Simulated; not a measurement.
The structure in question:

```
CELL_PARAMETERS angstrom
3.07731 0.00000 0.00000
0.00000 3.07731 0.00000
0.00000 0.00000 17.27432
ATOMIC_POSITIONS crystal
Al 0.50000 0.50000 0.12387
Al 0.00000 0.00000 0.53703
Al 0.50000 0.50000 0.79001
Al 0.00000 0.00000 0.37685
Al 0.00000 0.00000 0.69722
Al 0.50000 0.50000 0.28405
Ru 0.50000 0.50000 0.62456
Ru 0.00000 0.00000 0.21139
Ru 0.50000 0.50000 0.44951
Ru 0.00000 0.00000 0.03634
```

**What crystal do these data define?**

It has the composition Al3Ru2. Its lattice is primitive tetragonal, its space group P4mm (No. 99). The cell has 10 atoms, namely 6 Al, 4 Ru. Neighbours within bonding distance: Al 5 to 10 (mean 8.8) and Ru 4 to 9 (mean 7.8). Some metal-metal contacts may not be counted.

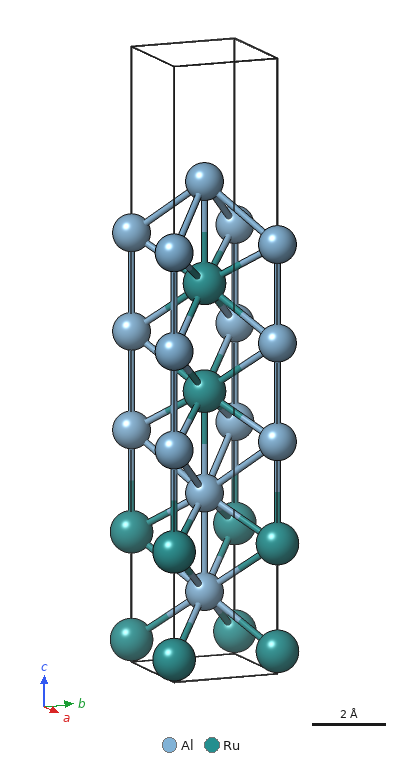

Structure drawing (ball-and-stick), viewed slightly off an axis. The wireframe shows the conventional unit cell. Colours: aluminium light blue, ruthenium teal.

The structure comes from a structure listed in the Materials Project. The crystal was then opened or pressed together across a cut. It went into a calculation with the program.

At this level of theory the run's own cell isn't at rest (stretched, at -4 GPa and forces up to 0.7 eV/Å), so its distances can differ from those at equilibrium, the more so the softer the solid.

Run time: the r2SCAN single point behind this (10 atoms in its input) took 63 s of wall time on 2 threads of Arm Neoverse V2, with a peak memory of 1.2 GiB. The command was `dft run input.yaml --threads 2 --pin off --max-ram 5120MiB --backend cpu --events-out ev --progress --plain --runs-dir out`. The host was shared with other jobs. The program was a development build.
